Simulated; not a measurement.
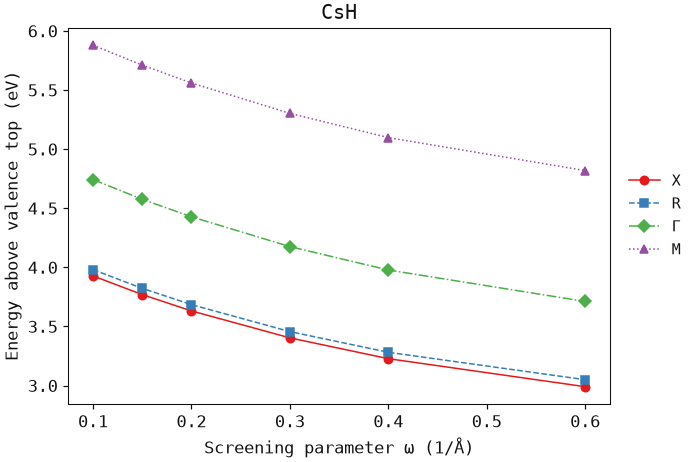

Lowest conduction level at each named k point, counted from the valence-band top at R.

System: CsCl-type CsH, space group Pm-3m, 2 atoms in the cell; cubic a = 3.818 Å. The screening parameter of a hybrid of HSE form with 25 % short-range exact exchange is varied; a larger ω cuts the exact exchange off at shorter range. Computed with an electronic-structure code: PAW data sets made for the crystal, no spin polarisation, no spin-orbit coupling, 4×4×4 k mesh.

Q: How does each level move from ω = 0.1 Å⁻¹ to ω = 0.6 Å⁻¹?

A: X falls by 0.94 eV, R falls by 0.93 eV, Γ falls by 1.03 eV and M falls by 1.06 eV.

The values:
| screening | X (eV) | R (eV) | Γ (eV) | M (eV) |
| --- | --- | --- | --- | --- |
| ω = 0.1 Å⁻¹ | 3.93 | 3.98 | 4.74 | 5.88 |
| ω = 0.15 Å⁻¹ | 3.77 | 3.82 | 4.58 | 5.71 |
| ω = 0.2 Å⁻¹ | 3.63 | 3.68 | 4.43 | 5.56 |
| ω = 0.3 Å⁻¹ | 3.40 | 3.46 | 4.17 | 5.30 |
| ω = 0.4 Å⁻¹ | 3.23 | 3.28 | 3.98 | 5.10 |
| ω = 0.6 Å⁻¹ | 2.99 | 3.05 | 3.71 | 4.82 |

Spin-orbit coupling is left out, which matters for Cs. The k mesh is thin for exact exchange. The usual form of CsH is rocksalt.

Time and hardware: 6 timed runs behind this (inputs of 2 atoms) took 65 to 71 s of wall time each (median 70 s), on one thread of Arm Neoverse V1. Launch command: `dft run input.yaml --threads 1 --pin off --max-ram 3072MiB --backend cpu --events-out ev --progress --plain --runs-dir out`. The hosts were shared, and the program was a development build.
